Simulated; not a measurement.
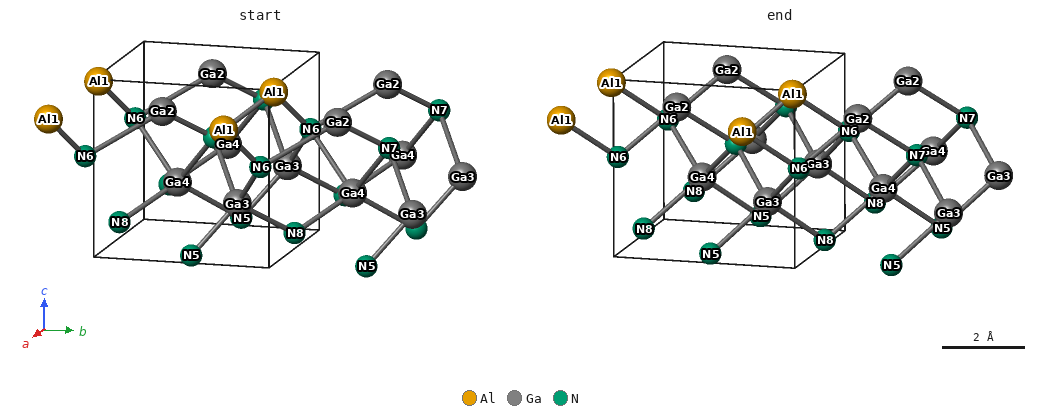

The structure of crystalline AlGa₃N₄ (set up in P1) before (left) and after (right) a relaxation, at one scale.

A ball-and-stick model of the cell of the calculation, repeated 2 × 2 × 1 with one cell outlined, seen slightly off an axis.

Case: input fault: a relaxation cut at too few steps.

All numbers below come from DFT PBE, scalar-relativistic, plane waves, PAW. Settings: plane-wave cutoff 420 eV; k-point mesh 6 × 6 × 6; occupations gaussian; smearing width 0.02 eV; no spin polarisation; cell and atoms relaxed; force threshold 0.005 eV/Å; at most 3 steps.

What changed between the two?

The relaxation stopped without meeting its thresholds, so the last structure isn't shown to be converged. It used up its limit of 3 steps. The energy falls by 491 meV per atom in 2 geometry steps. The largest force component goes from 8 to 0.056 eV/Å. The pressure goes from 20.40 to 0.16 GPa. N6 moves most relative to the cell: 0.30 Å roughly along +b. By element the largest moves are N 0.30 Å, Ga 0.25 Å, Al 0.19 Å. The volume changes by +2.5 %, with a 4.472 → 4.448 Å (−0.5 %), b 4.472 → 4.619 Å (+3.3 %), c 4.472 → 4.458 Å (−0.3 %), α 90.0° → 90.2°, γ 90.0° → 90.2°. Near-neighbour distances that change, for instance: Al1–N6 1.574 → 1.909 Å, Ga2–N6 2.272 → 1.966 Å, Ga2–N7 1.671 → 1.971 Å, Ga3–N5 1.742 → 1.969 Å. Among the angles between lasting bonds that change: N6–Al1–N8 127.8° → 107.4°, Al1–N6–Ga3 125.2° → 108.6°, Ga3–N8–Ga4 123.6° → 109.4°. The space group stays P1 (No. 1).

Time and hardware: the PBE cell relaxation behind this (8 atoms in its input) lasted 69 s of wall time on 2 threads of Intel Xeon at 2.7 GHz, with a peak memory of 0.59 GiB. Launch command: `dft run input.yaml --threads 2 --pin off --max-ram 5120MiB --backend cpu --events-out ev --progress --plain --runs-dir out`. The host was shared, so the time is rough. The program was a development build.
